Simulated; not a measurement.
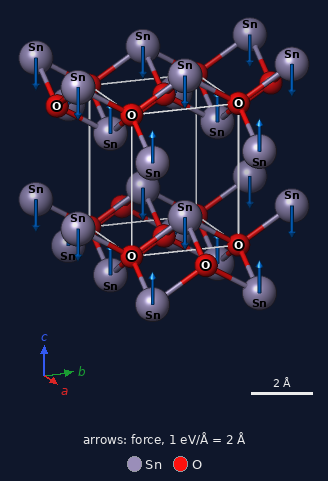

Starting geometry of a crystal of SnO (set up in P4/nmm) with the computed forces as blue arrows. The picture is a ball-and-stick view of the cell of the calculation, seen slightly off an axis.

The run lets cell and atoms move.

The calculation used Kohn-Sham DFT of a periodic cell, HISS, built-in PAW.

Input
```yaml
crystal:
  lattice:
    - [3.81369522, 0.0, 0.0]
    - [0.0, 3.81369522, 0.0]
    - [0.0, 0.0, 4.8869133]
  atoms:
    - { symbol: Sn, position: [0.5, 0.0, 0.76462614] }
    - { symbol: Sn, position: [0.0, 0.5, 0.23537386] }
    - { symbol: O, position: [0.0, 0.0, 0.0] }
    - { symbol: O, position: [0.5, 0.5, 0.0] }
hamiltonian:
  xc: hiss
  pseudopotentials: { kind: paw }
kpoints:
  mp_grid: { grid: [4, 4, 3] }
scf:
  occupations: { method: fermi_dirac, width: 0.05 }
  exx: { singularity: none }
output:
  forces: true
  stress: true
  write_density: true
  write_potential: true
  elf: true
  volumetric_format: npy
relax:
  f_tol: 0.01
  max_steps: 40
  cell: { stress_tol: 0.05 }
```

Command:
```bash
dft run input.yaml --threads 2 --pin off --max-ram 5632MiB --backend cpu --events-out ev --progress --plain --runs-dir out
```

**Is this structure relaxed? If not, where do the atoms go?**

It isn't relaxed: the largest force vector, on Sn atoms, is 0.58 eV/Å. The atoms end up moving mostly along the starting forces (cosine between the two patterns 1.00). The largest moves relative to the cell, 0.039 Å, are those of Sn atoms. O stays in place. The drawn cell changes as follows: a = b 3.814 → 3.773 Å (−1.1 %), c 4.887 → 5.006 Å (+2.4 %); the volume changes by +0.2 %. Some distances before and after: O–Sn 2.227 → 2.204 Å. The space group stays P4/nmm (No. 129). The energy falls by 27.3 meV per cell of the calculation in 5 accepted moves (7 points after the start). The largest force component goes from 0.58 to 0.00077 eV/Å. Pressure: −2.96 GPa at the start and 0.02 GPa at the end. The SCF was repeated twice at an unchanged geometry on a basis and grid sized afresh for the cell, which shifted the energy by 0.6 meV per cell of the calculation at most. Cost: 2.9 min on 2 threads of Arm Neoverse V1, on a shared host, peak memory 1.2 GiB.
